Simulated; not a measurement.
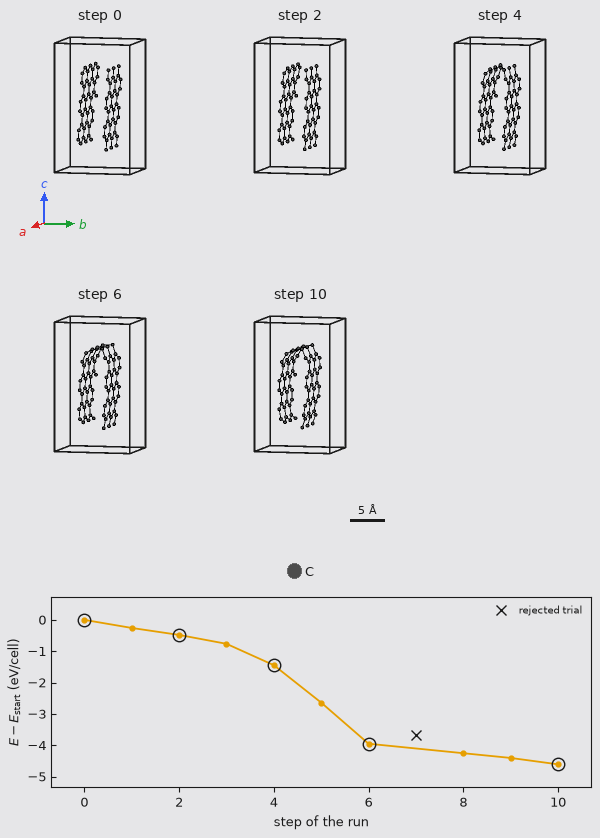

Frames of a relaxation of a slab of composition C (cut from the R-3m phase), marked on the history of the run. The picture is a ball-and-stick view of the 3 repeat of the cell, with the vacuum cut short (origin shifted), seen slightly off an axis.

Case: (1 0 1) slab, atoms relaxed. The slab is the (1 0 1) face of C.

Level of theory: DFT PBEsol, scalar-relativistic, plane waves, PAW.

The input:
```yaml
crystal:
  lattice:
    - [2.4589175861, 0.0, 0.0]
    - [-1.2294587931, 11.1573276152, 0.0]
    - [0.0, 0.0, 27.2724367396]
  atoms:
    - { symbol: C, position: [0.5828026457, 0.1656052915, 0.2750029296] }
    - { symbol: C, position: [0.9232685969, 0.8465371937, 0.3094044241] }
    - { symbol: C, position: [0.5868345591, 0.1736691182, 0.3269529247] }
    - { symbol: C, position: [0.4253079261, 0.8506158522, 0.3353782025] }
    - { symbol: C, position: [0.0888738884, 0.1777477767, 0.3529267032] }
    - { symbol: C, position: [0.4293398395, 0.858679679, 0.3873281976] }
    - { symbol: C, position: [0.0929058017, 0.1858116034, 0.4048766983] }
    - { symbol: C, position: [0.9313791687, 0.8627583375, 0.4133019761] }
    - { symbol: C, position: [0.594945131, 0.1898902619, 0.4308504767] }
    - { symbol: C, position: [0.9354110821, 0.8708221642, 0.4652519712] }
    - { symbol: C, position: [0.5989770443, 0.1979540886, 0.4828004719] }
    - { symbol: C, position: [0.4374504113, 0.8749008227, 0.4912257497] }
    - { symbol: C, position: [0.1010163736, 0.2020327472, 0.5087742503] }
    - { symbol: C, position: [0.4414823247, 0.8829646494, 0.5431757448] }
    - { symbol: C, position: [0.1050482869, 0.2100965739, 0.5607242455] }
    - { symbol: C, position: [0.943521654, 0.8870433079, 0.5691495233] }
    - { symbol: C, position: [0.6070876162, 0.2141752324, 0.5866980239] }
    - { symbol: C, position: [0.9475535673, 0.8951071346, 0.6210995184] }
    - { symbol: C, position: [0.6111195295, 0.2222390591, 0.6386480191] }
    - { symbol: C, position: [0.4495928966, 0.8991857931, 0.6470732968] }
    - { symbol: C, position: [0.1131588588, 0.2263177176, 0.6646217975] }
    - { symbol: C, position: [0.4536248099, 0.9072496199, 0.699023292] }
    - { symbol: C, position: [0.1171907722, 0.2343815443, 0.7165717926] }
    - { symbol: C, position: [0.9556641392, 0.9113282784, 0.7249970704] }
basis:
  ecutwfc: 420
kpoints:
  mp_grid: { grid: [14, 3, 1] }
hamiltonian:
  xc: pbesol
scf:
  occupations: { method: gaussian, width: 0.1 }
output:
  forces: true
  eigenvalues: true
relax:
  adjacent_minimum: "off"
  f_tol: 0.02
  max_steps: 60
efield:
  axis: 3
  dipole_correction: true
  ramp_width: 0.04
```

Command:
```bash
dft run input.yaml --threads 2 --pin off --max-ram 5120MiB --backend cpu --events-out ev --progress --plain --runs-dir out
```

Question: What happens along the run?

Answer: The run was cut off at its time limit before the relaxation converged, so the last structure is only a point on the way. After 9 accepted moves (10 points after the start) the energy has fallen by 4.609 eV per cell of the calculation. Largest force component: 2.8 eV/Å at the start, 0.71 eV/Å at the end. The line search rejected the trial step at point 7 of the run, counted from 0. The atom that moves furthest relative to the centre of the atoms is C24 (1.31 Å). The cell stays as it was. Among the contacts that change: C23–C24 3.612 → 1.414 Å, C4–C6 1.420 → 1.457 Å, C1–C3 1.420 → 1.394 Å, C2–C4 1.420 → 1.397 Å. New near contacts form, among them: C23–C24 (3.61 → 1.41 Å). Bond angles that change, for instance: C4–C2–C4 120.0° → 123.3°, C20–C22–C24 120.0° → 116.7°, C2–C4–C6 120.0° → 117.8°. The run took 24 min on 2 threads of Arm Neoverse V1 (shared host), peak memory 1.5 GiB. From step 0 to 2: C24 moves most (0.38 Å), energy −0.480 eV per cell of the calculation. From step 2 to 4: C24 moves most (0.39 Å), energy −0.965 eV per cell of the calculation. From step 4 to 6: C24 moves most (0.39 Å), energy −2.505 eV per cell of the calculation. From step 6 to 10: C2 moves most (0.28 Å), energy −0.657 eV per cell of the calculation.
